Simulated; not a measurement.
Cu (slab)

```
CELL_PARAMETERS angstrom
2.55619 0.00000 0.00000
0.00000 2.55619 0.00000
0.00000 0.00000 45.49000
ATOMIC_POSITIONS crystal
Cu 0.50000 0.50000 0.16487
Cu 0.00000 0.00000 0.20461
Cu 0.50000 0.50000 0.24434
Cu 0.00000 0.00000 0.28407
Cu 0.50000 0.50000 0.32381
Cu 0.00000 0.00000 0.36354
Cu 0.50000 0.50000 0.40328
```

Method: Kohn-Sham DFT of a periodic cell, PBE, built-in PAW.

In a PAW calculation such maps are meaningful between the atoms, not at the nuclei.

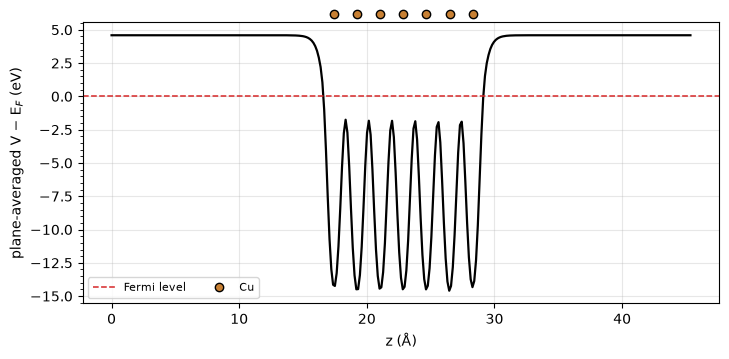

Figure 1. Plane average of the electrostatic potential energy of an electron across the slab. Circles mark the heights of the atoms.

### What is the work function?

The potential is flat in the vacuum, 4.59 eV above the Fermi level; this is the work function, the same on both faces.

### What are the slab's thickness and the vacuum gap?

The outermost nuclei are 10.8 Å apart, in 7 atomic planes; the rest of the cell's height, 34.6 Å, is vacuum.

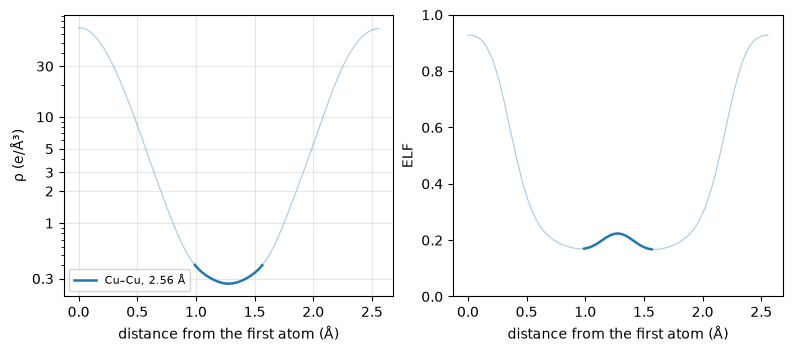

Figure 2. Valence electron density and electron localisation function along straight lines between neighbouring atoms. Thin, pale parts lie inside the atomic spheres.

### What can be read from the curves?

Cu–Cu (2.56 Å): the density is about 0.27 e/Å³ at the midpoint; the ELF is about 0.20 at the midpoint; no shared electron pair shows on this line.

### Metal or insulator at this level of theory?

It is gapless in this calculation (a metal or semimetal).

Run time: the run behind this (7 atoms in its input) took 10 s (wall time) on 4 threads of Arm Neoverse V2, with a peak memory of 0.99 GiB. Command: `dft run input.yaml --threads 4 --pin off --max-ram 11264MiB --backend cpu --events-out ev --progress --plain --runs-dir out`. The host was shared with other jobs. The program was a development build.
